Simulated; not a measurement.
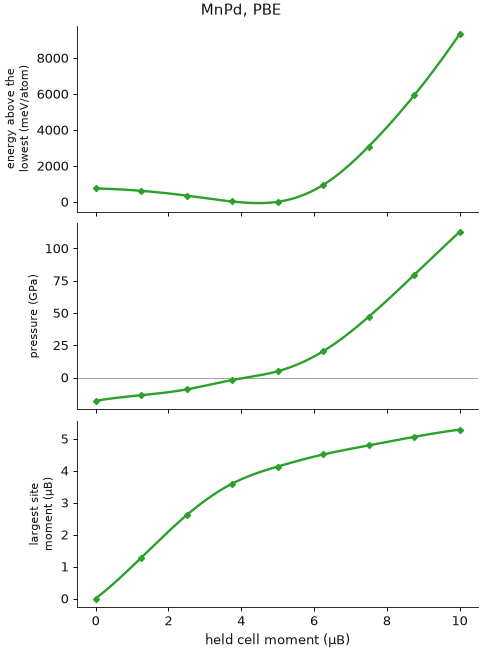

The picture above shows the energy above the lowest, pressure and largest site moment against held cell moment for MnPd, space group Pm-3m (No. 221).

Cell as given: a = 3.110 Å, b = 3.110 Å, c = 3.110 Å, α = 90.00°, β = 90.00°, γ = 90.00°; 2 atoms.

How it was computed, with an electronic-structure code: fixed-spin-moment curve at fixed atoms: the total collinear moment of the cell is held, energies count from the lowest point of the curve, pressure is positive in compression; plane-wave DFT of a periodic cell. Level: PBE, collinear spin.

- cell charge: 0 e
- exact exchange fraction: 0
- potentials: PAW default
- wave cutoff: 420 eV
- k mesh: 14x14x14
- k shift: none
- occupation rule: Gaussian
- occupation width: 0.1 eV

Q: Where is the energy above the lowest lowest, and are there other minima?

A: The lowest computed point is at held cell moment 5.00 μB (0 meV/atom), and no other minimum shows.

Q: What does the pressure do across the range?

A: It rises from −18 GPa at held cell moment 0.00 μB to 113 GPa at 10.00 μB, and changes sign near 4.1 μB.

Keep in mind: one run started without moments.

Timing: 9 timed runs behind this (PBE single point; inputs of 2 atoms) took 2.5 to 4.8 s of wall time each (median 4 s), on one thread of AMD EPYC 9B45 (Zen 5). Launch command: `dft run input.yaml --threads 1 --pin off --max-ram 2560MiB --backend cpu --events-out ev --progress --plain --runs-dir out`. The hosts were shared with other jobs. The program was a development build.
